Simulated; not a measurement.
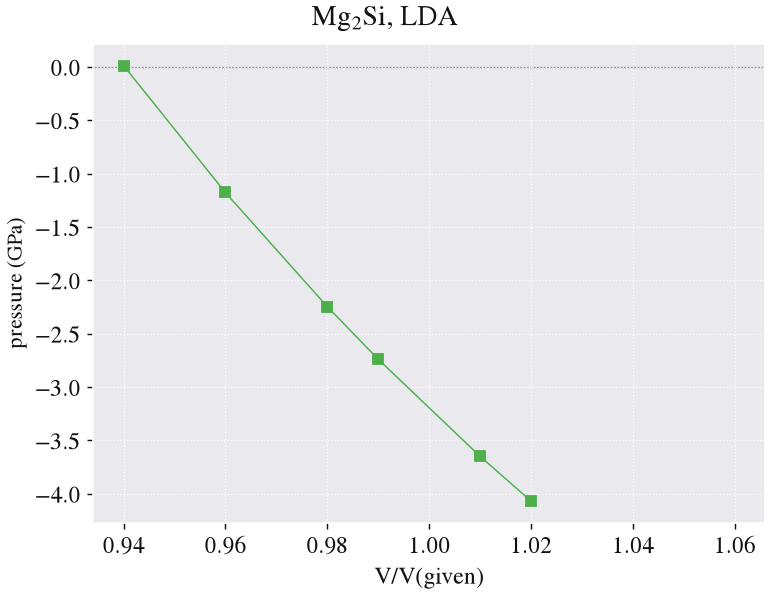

The picture above shows the pressure against V/V(given) for Mg₂Si, space group Fm-3m (No. 225).

Cell as given: a = 4.518 Å, b = 4.518 Å, c = 4.518 Å, α = 60.00°, β = 60.00°, γ = 60.00°; 3 atoms.

Method: periodic Kohn-Sham DFT of a crystal at fixed atoms, scaled to the stated factor times the given cell; pressure positive in compression. Level: LDA.

```json
{"setting": "method", "value": "frozen-core PAW"}
{"setting": "relativity", "value": "scalar"}
{"setting": "k mesh", "value": "11×11×11"}
{"setting": "occupations", "value": "Fermi–Dirac"}
{"setting": "smearing width", "value": "0.05 eV"}
{"setting": "wave cutoff", "value": "420 eV"}
{"setting": "PAW set", "value": "soft_2"}
```

V(given) is 21.74 Å³/atom.

The points at V/V(given) 1.04 and 1.06 are left out of the plot. What values does the calculation give there?

```json
{"V/V(given)": "1.04", "pressure (GPa)": "-4.839"}
{"V/V(given)": "1.06", "pressure (GPa)": "-5.531"}
```

Keep in mind: PAW files made with PBE; small gap, it may come from the mesh.

Timing: 8 timed runs behind this (inputs of 3 atoms) took 3.3 to 5 s of wall time each (median 4.2 s), on one thread of Arm Neoverse V1 or Arm Neoverse V2. Launch command: `dft run input.yaml --threads 1 --pin off --max-ram 4096MiB --backend cpu --events-out ev --progress --plain --runs-dir out`. The hosts were shared with other jobs. The program was a development build.
